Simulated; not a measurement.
A series of calculations on Se

## 1. Relaxation

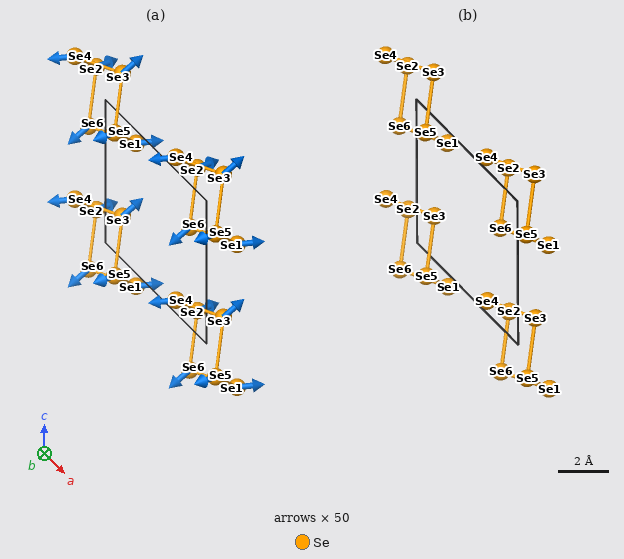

The structure of solid Se (set up in R-3) before (left) and after (right) a relaxation, at one scale. The blue arrows give the displacements (the part carried along by the change of the cell is left out), magnified 50 times.

Style: ball-and-stick. Shown: the cell of the calculation, along the b axis.

Case: volume × 0.97, shape and atoms relaxed.

All numbers below come from DFT PBEsol, scalar-relativistic, plane waves, PAW.

Input
```yaml
crystal:
  lattice:
    - [5.2974035112, 3.0584573431, 1.5068462481]
    - [-5.2974035112, 3.0584573431, 1.5068462481]
    - [0.0, -6.1169146864, 1.506846248]
  atoms:
    - { symbol: Se, position: [0.3025245758, 0.1671748821, 0.9090848794] }
    - { symbol: Se, position: [0.9090848794, 0.3025245758, 0.1671748821] }
    - { symbol: Se, position: [0.1671748821, 0.9090848794, 0.3025245758] }
    - { symbol: Se, position: [0.6974754242, 0.8328251179, 0.0909151206] }
    - { symbol: Se, position: [0.0909151206, 0.6974754242, 0.8328251179] }
    - { symbol: Se, position: [0.8328251179, 0.0909151206, 0.6974754242] }
basis:
  ecutwfc: 420
kpoints:
  mp_grid: { grid: [6, 6, 6] }
hamiltonian:
  xc: pbesol
scf:
  occupations: { method: gaussian, width: 0.02 }
output:
  forces: true
  stress: true
  eigenvalues: true
  write_density: true
  write_potential: true
  elf: true
  volumetric_format: npy
relax:
  adjacent_minimum: "off"
  f_tol: 0.01
  max_steps: 30
  cell: { stress_tol: 0.1, fix: [volume] }
```

Launched with:
```bash
dft run input.yaml --threads 1 --pin off --max-ram 2560MiB --backend cpu --events-out ev --progress --plain --runs-dir out
```

Q: Describe what moved and what it gained.

A: The largest moves relative to the cell, 0.023 Å, are those of Se1, Se2, Se3, Se4, Se5 and Se6. Se2 goes roughly along [2 3 2]. The drawn cell changes at constant volume: a = b = c 6.300 → 6.339 Å (+0.6 %), α 114.5° → 114.7°, β 114.5° → 114.7°, γ 114.5° → 114.7°. Some distances before and after: Se1–Se5 2.406 → 2.437 Å. The space group stays R-3 (No. 148). Over 4 accepted moves (5 points after the start) the energy falls by 3.6 meV per atom. Largest force component: 0.22 eV/Å at the start, 0.0022 eV/Å at the end. Pressure: 2.07 GPa at the start and 0.50 GPa at the end. The SCF was repeated once at an unchanged geometry on a basis and grid sized afresh for the cell, which shifted the energy by less than 0.05 meV per atom at most.

## 2. Relaxation

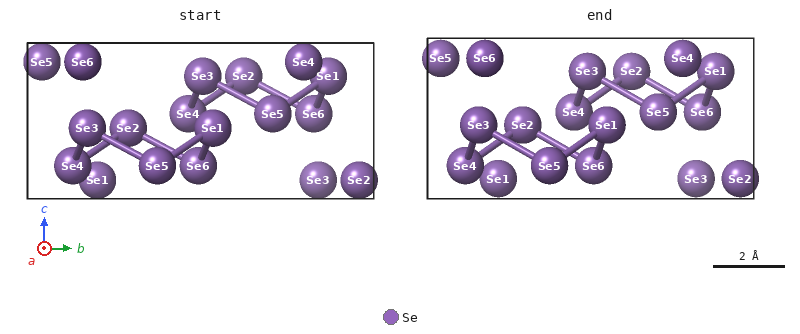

The structure of solid Se (set up in R-3) before (left) and after (right) a relaxation, at one scale.

A ball-and-stick model of the conventional cell (3 times the calculation's cell), seen along the a axis. Lengths and directions refer to the drawn axes.

The calculation used DFT PBEsol, scalar-relativistic, plane waves, PAW. Settings: plane-wave cutoff 420 eV; k-point mesh 6 × 6 × 6; occupations gaussian; smearing width 0.02 eV; no spin polarisation; cell and atoms relaxed; force threshold 0.005 eV/Å; at most 80 steps.

> Describe what moved and what it gained.

The largest moves relative to the cell, 0.17 Å, are those of Se1, Se2, Se3, Se4, Se5 and Se6. Se6 goes along [0 2 −1]. Cell: a = b 11.362 → 10.703 Å (−5.8 %), c 4.429 → 4.567 Å (+3.1 %). Volume −8.5 %. Among the contacts that change: Se1–Se2 3.414 → 3.027 Å, Se1–Se5 2.356 → 2.430 Å. The space group stays R-3 (No. 148). The energy falls by 30.8 meV per atom in 6 accepted moves (8 points after the start). The largest force component goes from 0.29 to 0.0012 eV/Å. The pressure goes from 0.10 to 0.00 GPa. The line search rejected the trial step at point 4 of the run, counted from 0. The SCF was repeated once at an unchanged geometry on a basis and grid sized afresh for the cell, which shifted the energy by 0.2 meV per atom at most.

## 3. A change

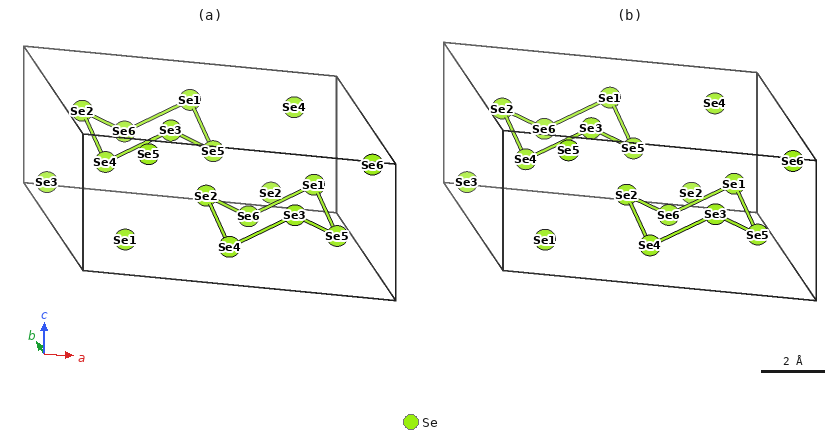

Left: solid Se (set up in R-3). Right: the same structure after one change, at the same scale. The picture is a ball-and-stick view of the conventional cell (3 times the calculation's cell), seen slightly off an axis. Lengths and directions refer to the drawn axes.

Level of theory: DFT PBEsol, scalar-relativistic, plane waves, PAW. (plane-wave cutoff 420 eV; k-point mesh 6 × 6 × 6; occupations gaussian; smearing width 0.02 eV; no spin polarisation)

### What was changed?

The volume is changed by +3.0 %. The cell's shape and the atoms are relaxed at that volume.

### And its effect?

The drawn cell changes as follows: a = b 10.703 → 10.724 Å (+0.2 %), c 4.567 → 4.685 Å (+2.6 %); the volume changes by +3.0 %. The largest moves relative to the cell, 0.023 Å, are those of Se1, Se2, Se3, Se4, Se5 and Se6. Se2 goes roughly along [0 −1 −3]. Among the bonded contacts that change: Se–Se 2.430 → 2.424 Å. The space group stays R-3 (No. 148). The energy changes by less than 1 meV per atom. Pressure: 0.0 GPa before, −0.3 GPa after.

Wall time of the runs with 6 atoms in the input, where recorded: PBEsol fixed-volume relaxation (2 runs), 1.7 to 1.8 min each; PBEsol single point, 2.2 min. They ran on one thread of Arm Neoverse V2. This isn't a like-for-like benchmark. The hosts were shared with other jobs. The program was a development build.
